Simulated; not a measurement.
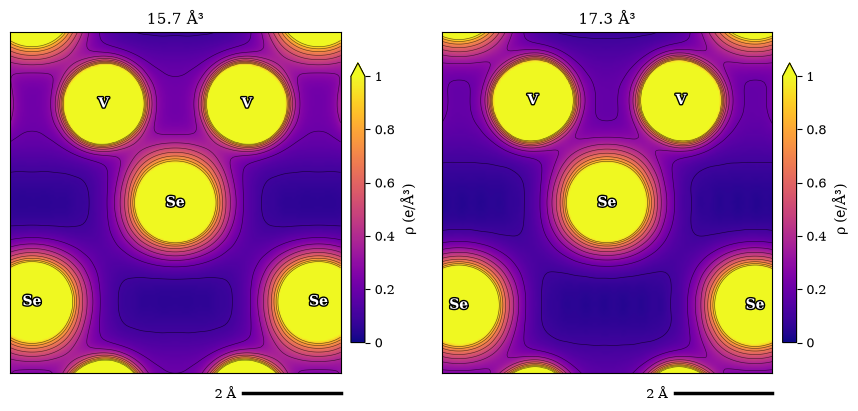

VSe. The valence pseudo-density of cells scaled evenly to different volumes (given per atom above each panel), on the (110) plane of each (indices in the axes of the cell below), at one length scale and on one colour scale.

Spin-polarised.

Computed with an electronic-structure code, Kohn-Sham DFT of a periodic cell, PBE, built-in PAW.

Core electrons are frozen (PAW), and the valence fields are smoothed inside the atomic spheres.

The largest cell:

```
CELL_PARAMETERS angstrom
3.62914 0.00000 0.00000
-1.81457 3.14292 0.00000
0.00000 0.00000 6.07085
ATOMIC_POSITIONS crystal
Se 0.66667 0.33333 0.75000
Se 0.33333 0.66667 0.25000
V 0.00000 0.00000 0.50000
V 0.00000 0.00000 0.00000
```

| volume (Å³/atom) | V–Se contact in the plane (Å) | ρ at its midpoint (e/Å³) | pressure (GPa) | largest moment (μB) | 
| --- | --- | --- | --- | --- |
| 15.65 | 2.501 | 0.412 | 10.7 | 1.37 | 
| 16.65 | 2.554 | ? | ? | ? | 
| 17.31 | 2.587 | 0.357 | 1.7 | 1.91 | 

Estimate the missing row, and compare with the calculation.

Answer. Over the known rows ln ρ falls by 1.67 per Å of V–Se distance (the line through the two), which gives 0.377 e/Å³ at 2.554 Å; the calculation gives 0.376 e/Å³. For the pressure, a straight line in volume between the neighbouring rows gives 5.3 GPa; the calculation gives 5.5. For the largest moment, a straight line in volume between the neighbouring rows gives 1.70 μB; the calculation gives 1.79.

Cost: 3 timed runs behind this (PBE single point; inputs of 4 atoms) needed 9.6 to 26 s of wall time each, on 2 threads of Arm Neoverse V1. Launch command: `dft run input.yaml --threads 2 --pin off --max-ram 5120MiB --backend cpu --events-out ev --progress --plain --runs-dir out`. The hosts were shared, and the program was a development build.
